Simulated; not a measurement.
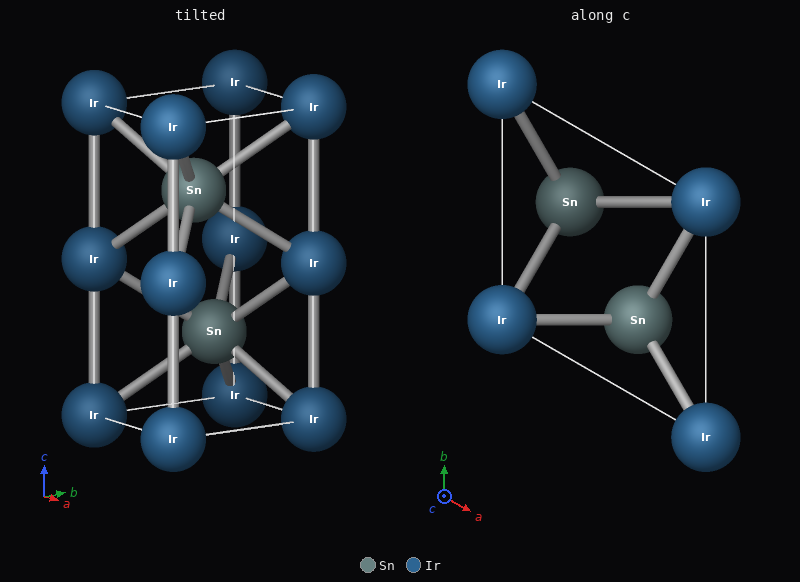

Ball-and-stick representation of a periodic structure, projected slightly off an axis and along the c axis. The parallelepiped is the conventional unit cell.

Pairs joined by sticks: Ir–Ir up to 3.09 Å, Ir–Sn up to 3.02 Å (cut-off distances).

The composition is SnIr.

### What is the name of this structure type?

Nickel arsenide (NiAs) type.

### How many neighbours does Sn have, and of what kind?

Each Sn has six Ir in a distorted trigonal prismatic arrangement.

### Describe the connectivity.

The bonds build a three-dimensional framework.

The model was built from a structure as deposited in the Crystallography Open Database. Earlier steps of the study may have refined or changed the cell and positions. It was run through an electronic-structure code as a DFT input.

At this level of theory the cell isn't at rest (compressed, at 5 GPa), so its distances can differ from those at equilibrium, the more so the softer the solid.

Timing: the PBE single point behind this (4 atoms in its input) took 2.4 s (wall time) on one thread of Arm Neoverse V2, with a peak memory of 0.35 GiB. The host was shared, so the time is rough. The program was a development build.
